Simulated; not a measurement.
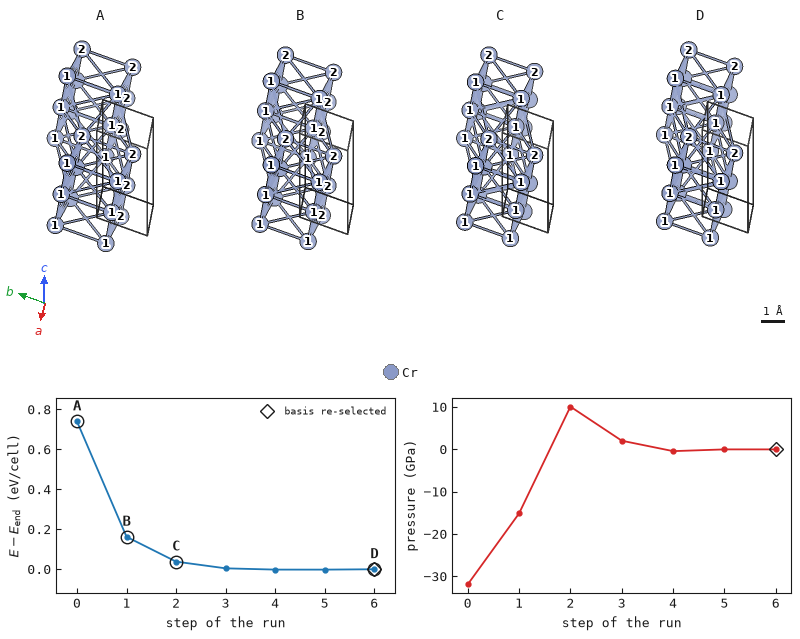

Frames of a relaxation of a crystal of Cr (set up in P6_3/mmc), marked on the history of the run. A ball-and-stick model of the cell of the calculation, repeated 3 × 2 × 2 with one cell outlined, seen from a free direction.

Case: cell and atoms relaxed from 1.0 times the given volume.

Level of theory: DFT, PBEsol, PAW with the program's default frozen-core files, scalar-relativistic. (plane-wave cutoff 420 eV; k-point mesh 14 × 14 × 8; occupations fermi dirac; smearing width 0.05 eV; collinear spin; cell and atoms relaxed; force threshold 0.005 eV/Å; at most 80 steps)

Q: What happens along the run?

A: The atoms keep their places relative to the cell (all moves are under 0.005 Å). The volume changes by −18.3 %, with a = b 2.714 → 2.457 Å (−9.5 %), c 4.410 → 4.394 Å (−0.4 %). Near-neighbour distances that change, for instance: Cr1–Cr1 2.714 → 2.457 Å, Cr1–Cr2 2.705 → 2.615 Å. The space group stays P6_3/mmc (No. 194). After 5 accepted moves (6 points after the start) the energy has fallen by 0.740 eV per cell of the calculation. All forces vanish by symmetry, so only the cell relaxes. The pressure goes from −31.90 to −0.01 GPa. At 1 point the geometry stayed and the basis and grid were re-selected for the new cell (energy shift of 1.8 meV per cell of the calculation at most each time). The program noted that the starting moments weren't kept. Energy changes below include the shifts from bases selected anew. From step 0 to 1: volume −12.8 %, energy −0.578 eV per cell of the calculation. From step 1 to 2: volume −9.9 %, energy −0.124 eV per cell of the calculation. From step 2 to 6: volume +3.9 %, energy −38.2 meV per cell of the calculation.

The run behind this (2 atoms in its input) took 46 s (wall time) on one thread of Intel Xeon Platinum 8488C (Sapphire Rapids), with a peak memory of 0.52 GiB. Command: `dft run input.yaml --threads 1 --pin off --max-ram 3072MiB --backend cpu --events-out ev --progress --plain --runs-dir out`. The host was shared, and the program was a development build.
